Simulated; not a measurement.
One cell, run at 4 values of the smearing width.
- system: WS$_{2}$ (P3m1, 9 atoms in the cell)
- method: DFT PBEsol, scalar-relativistic, plane waves, PAW; cutoff 420 eV, 12×12×1 k-mesh, Methfessel–Paxton smearing
ΔE is the free energy less its value at the smallest setting, 0.08 eV.
Dashed lines or grey bands mark the tolerance: 1 meV/atom, 0.1 GPa and 0.02 eV.
The atoms sit off their equilibrium sites.
Values: 0.54 eV, 0.27 eV, 0.14 eV and 0.08 eV.

How do the results converge (to 1 meV/atom, 0.1 GPa and 0.02 eV)?

Answer. The free energy is within 1 meV/atom of the smallest setting's value at every setting shown, 0.54 eV included. The largest deviation is 0.5 meV/atom. The pressure is within 0.1 GPa of the smallest setting's value at every setting shown, 0.54 eV included. The largest deviation is 0.01 GPa. The gap on the mesh is within 0.02 eV of the smallest setting's value at every setting shown, 0.54 eV included. The largest deviation is 0.003 eV.

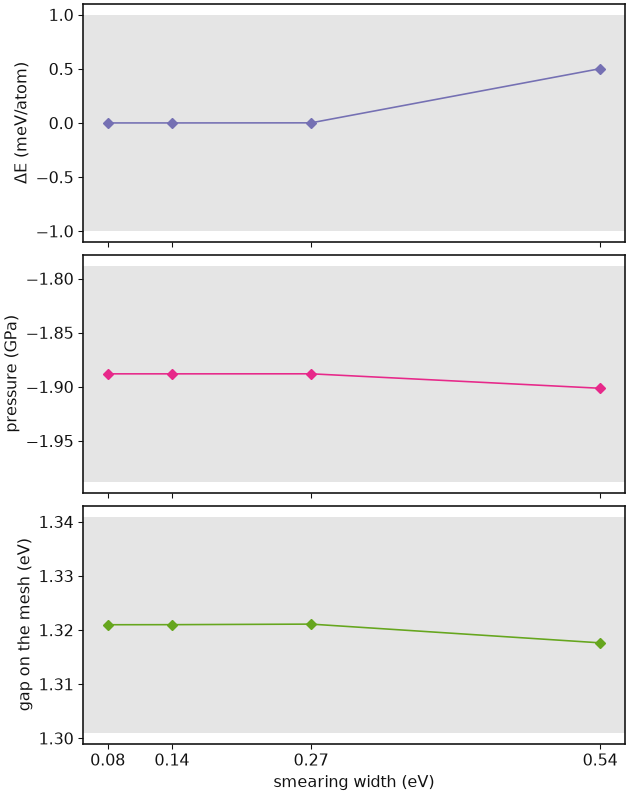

Cost: 4 timed runs behind this (PBEsol single point; inputs of 9 atoms) needed 9.9 to 11 s of wall time each, on 2 threads of Intel Xeon at 2.7 GHz. The hosts were shared, so the times are rough. The program was a development build.
